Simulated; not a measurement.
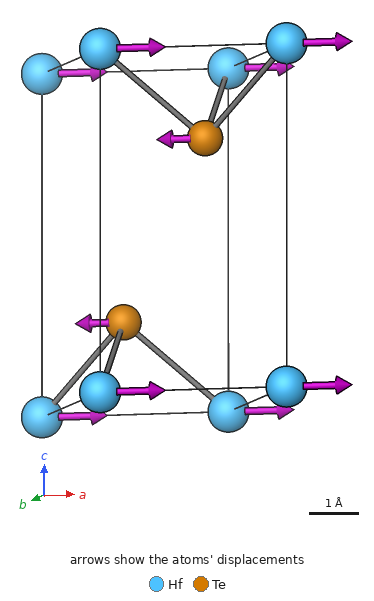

The lowest optical mode of solid HfTe₂, space group P-3m1 (No. 164), at the zone centre. Displacements are drawn as purple arrows; their common scale and sign are arbitrary. A ball-and-stick model of the cell of the calculation, seen from a free direction.

These are results of DFT PBE, scalar-relativistic, plane waves, PAW, not measurements. Set-up: plane-wave cutoff 420 eV; k-point mesh 12 × 12 × 8; occupations fermi dirac; smearing width 0.15 eV; no spin polarisation.

The frequencies depend somewhat on the k-mesh and the smearing.

Is the structure stable against all modes at this point?

Answer. Yes: this softest mode has a real frequency, and so have all others here. That speaks for this wave vector alone: the rest of the zone isn't judged here. This is the E_u mode (doubly degenerate; one member of the set is drawn) at 2.82 THz, the lowest optical level, infrared-active by symmetry. The Hf sublattice moves against the Te sublattice, along a; the kinetic energy is shared as Hf 59 %, Te 41 %. In this calculation the crystal has no gap, so free carriers would screen its infrared response.

Limits of the set-up: without a dispersion correction the spacing of layers or molecules that only dispersion holds together is unreliable.

Run time: the PBE phonon run behind this took 20 min of wall time on one thread of AMD EPYC 9R45 (Zen 5), with a peak memory of 2.1 GiB. Command: `dft run input.yaml --threads 1 --pin off --max-ram 2560MiB --backend cpu --events-out ev --progress --plain --runs-dir out`. The host was shared, so the time is rough. The program was a development build.
